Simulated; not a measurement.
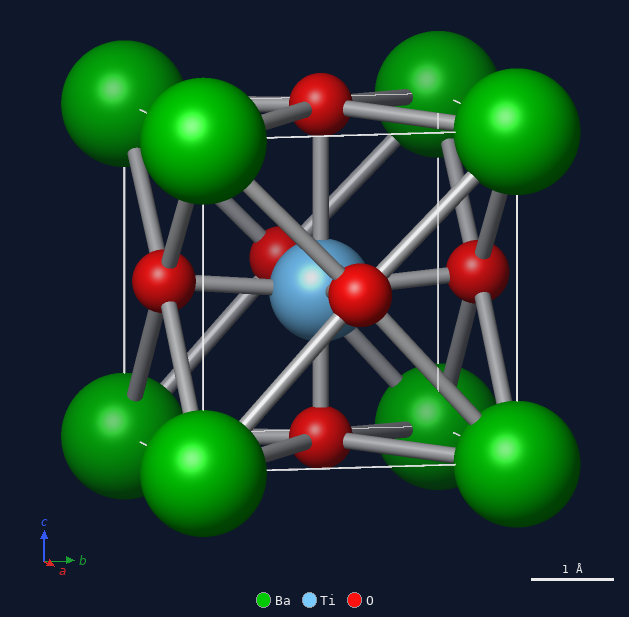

Ball-and-stick drawing of the structure, looking slightly off an axis. Atoms at the boundary of the simulation cell (the box) are drawn once for each face, edge or corner they touch.

The calculation's input:
```yaml
crystal:
  lattice:
    - [3.972242743, 0.0, 0.0]
    - [0.0, 3.972242743, 0.0]
    - [0.0, 0.0, 4.1127570078]
  atoms:
    - { symbol: Ba, position: [0.0, 0.0, -0.0044104995] }
    - { symbol: Ti, position: [0.5, 0.5, 0.4774906576] }
    - { symbol: O, position: [0.5, 0.5, 0.0346021831] }
    - { symbol: O, position: [0.5, 0.0, 0.5176588294] }
    - { symbol: O, position: [0.0, 0.5, 0.5176588294] }
basis:
  ecutwfc: 500
kpoints:
  mp_grid: { grid: [8, 8, 8] }
  band_path:
    path:
      - [[0.0, 0.0, 0.0], [0.0, 0.5, 0.0], [0.5, 0.5, 0.0], [0.0, 0.0, 0.0], [0.0, 0.0, 0.5], [0.0, 0.5, 0.5], [0.5, 0.5, 0.5], [0.0, 0.0, 0.5]]
      - [[0.0, 0.5, 0.0], [0.0, 0.5, 0.5]]
      - [[0.5, 0.5, 0.0], [0.5, 0.5, 0.5]]
    npoints: 14
hamiltonian:
  xc: r2scan
scf:
  occupations: { method: gaussian, width: 0.02 }
  n_extra_bands: 12
output:
  forces: true
  stress: true
  eigenvalues: true
  populations: true
  dos: { projected: true, de: 0.02, nscf_kmesh: { grid: [12, 12, 12] } }
  bader: true
  write_density: true
  write_potential: true
  elf: true
  volumetric_format: npy
```
Run as:
```sh
dft run input.yaml --threads 2 --pin off --max-ram 5120MiB --backend cpu --events-out ev --progress --plain --runs-dir out
```

Computational set-up: DFT r2SCAN, scalar-relativistic, plane waves, PAW, a 500 eV plane-wave basis, an 8×8×8 grid in reciprocal space, Gaussian smearing of 0.02 eV, no spin polarisation.

### What does a Bader analysis give?

Ba +1.58 e; Ti +2.30 e; O -1.31 to -1.26 e.

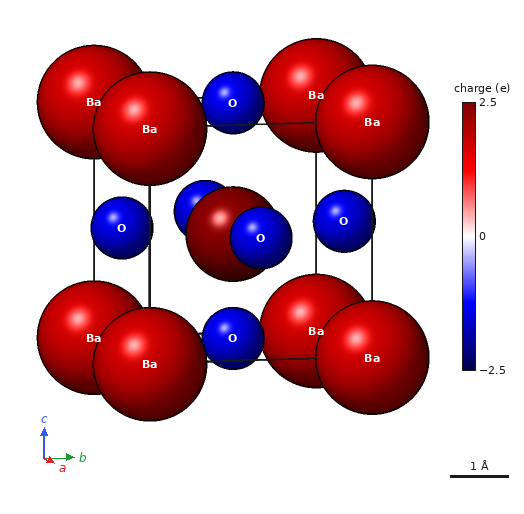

The atoms coloured by those charges.

The initial geometry was a structure as deposited in the Crystallography Open Database. Earlier steps of the study may have refined or changed the cell and positions. It was the input of a calculation with the program.

Run time: a run of the r2SCAN single point behind this (5 atoms in its input) took 38 s on 2 threads of Intel Xeon 6975P-C (Granite Rapids), with a peak memory of 0.72 GiB. The host was shared with other jobs. The program was a development build.
